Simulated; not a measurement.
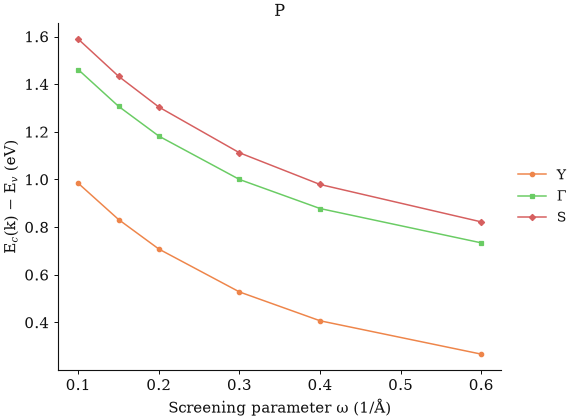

Lowest conduction level at each named k point, counted from the valence-band top at Y. In reduced coordinates of the cell that was run, Y is (−0.5, 0.5, 0) and S is (0, 0.5, 0).

System: P, space group Cmce, 4 atoms in the primitive cell; a = 5.71 Å, b = 5.71 Å, c = 4.54 Å, α = 90.00°, β = 90.00°, γ = 146.44°. The screening parameter of a hybrid of HSE form with 25 % short-range exact exchange is varied; a larger ω cuts the exact exchange off at shorter range. Method: built-in PAW, no spin polarisation, no spin-orbit coupling, 4×4×3 k mesh, 420 eV cutoff, Fermi-Dirac smearing of 0.05 eV.

> How does each level move from ω = 0.1 Å⁻¹ to ω = 0.6 Å⁻¹?

Y falls by 0.71 eV, Γ falls by 0.73 eV and S falls by 0.77 eV.

> Which of these conduction levels is lowest, and does that change?

The lowest is the one at Y, over the whole range, so among these points the gap stays direct.

The values:
| screening | Y (eV) | Γ (eV) | S (eV) |
| --- | --- | --- | --- |
| ω = 0.1 Å⁻¹ | 0.98 | 1.46 | 1.59 |
| ω = 0.15 Å⁻¹ | 0.83 | 1.31 | 1.43 |
| ω = 0.2 Å⁻¹ | 0.71 | 1.18 | 1.30 |
| ω = 0.3 Å⁻¹ | 0.53 | 1.00 | 1.11 |
| ω = 0.4 Å⁻¹ | 0.41 | 0.88 | 0.98 |
| ω = 0.6 Å⁻¹ | 0.27 | 0.73 | 0.82 |

The k mesh is coarse, so the values aren't converged, least of all with exact exchange. The PAW data sets were made with another functional. A mesh with an odd division misses points of the zone boundary, where a smaller gap can lie.

Time and hardware: 6 timed runs behind this (inputs of 4 atoms) took 24 to 62 s of wall time each (median 27 s), on 2 threads of AMD EPYC 7571 or Intel Xeon at 2.7 GHz. Launch command: `dft run input.yaml --threads 2 --pin off --max-ram 5632MiB --backend cpu --events-out ev --progress --plain --runs-dir out`. The hosts were shared, so the times are rough. The program was a development build.
